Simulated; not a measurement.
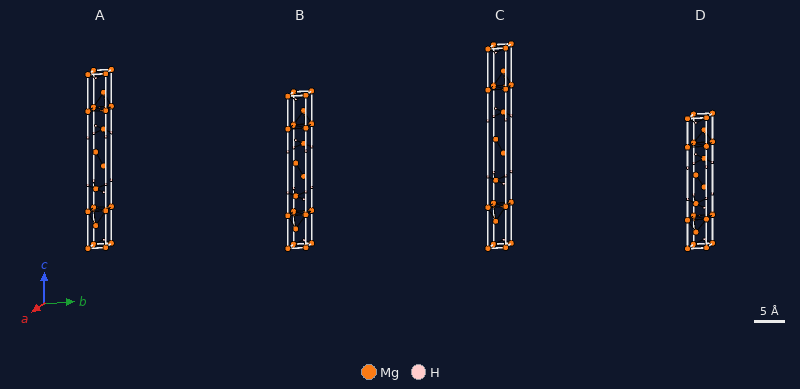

4 geometries from one relaxation of crystalline Mg3H2 (set up in R-3m), in shuffled order. The picture is a ball-and-stick view of the conventional cell (3 times the calculation's cell), seen slightly off an axis. Lengths and directions refer to the drawn axes.

Case: 2 H put on empty site 2 of 1 host cells, relaxed.

Computed with DFT PBE, scalar-relativistic, plane waves, PAW. Settings: plane-wave cutoff 420 eV; k-point mesh 12 × 12 × 12; occupations gaussian; smearing width 0.1 eV; no spin polarisation; cell and atoms relaxed; force threshold 0.025 eV/Å; at most 70 steps.

### Put them in the order of the run, from the start to the converged end.

D, B, A, C. They are steps 0, 4, 11, 21, at +0.420 eV per cell of the calculation, +0.116 eV per cell of the calculation, +37.4 meV per cell of the calculation relative to the last. The energy falls by 0.420 eV per cell of the calculation in 18 accepted moves (21 points after the start). The largest force component goes from 0.15 to 0.0022 eV/Å. The pressure goes from −0.04 to 0.01 GPa. The SCF was repeated 3 times at an unchanged geometry on a basis and grid sized afresh for the cell, which shifted the energy by 27.3 meV per cell of the calculation at most. The largest moves relative to the cell, 0.68 Å, are those of H atoms. By element the largest moves are H 0.68 Å, Mg 0.49 Å. The volume changes by +34.8 %, with a = b 3.269 → 3.064 Å (−6.3 %), c 22.718 → 34.840 Å (+53.4 %). Among the contacts that change: Mg–Mg 3.269 → 3.064 Å, Mg–Mg 3.060 → 3.245 Å, H–Mg 2.157 → 1.993 Å. The space group stays R-3m (No. 166).

Limits of the set-up: without a dispersion correction the spacing of layers or molecules that only dispersion holds together is unreliable.

Run time: the PBE cell relaxation behind this (5 atoms in its input) took 53 s (wall time) on 2 threads of AMD EPYC 9R45 (Zen 5), with a peak memory of 0.63 GiB. Launch command: `dft run input.yaml --threads 2 --pin off --max-ram 5120MiB --backend cpu --events-out ev --progress --plain --runs-dir out`. The machine was shared, and the program was a development build.
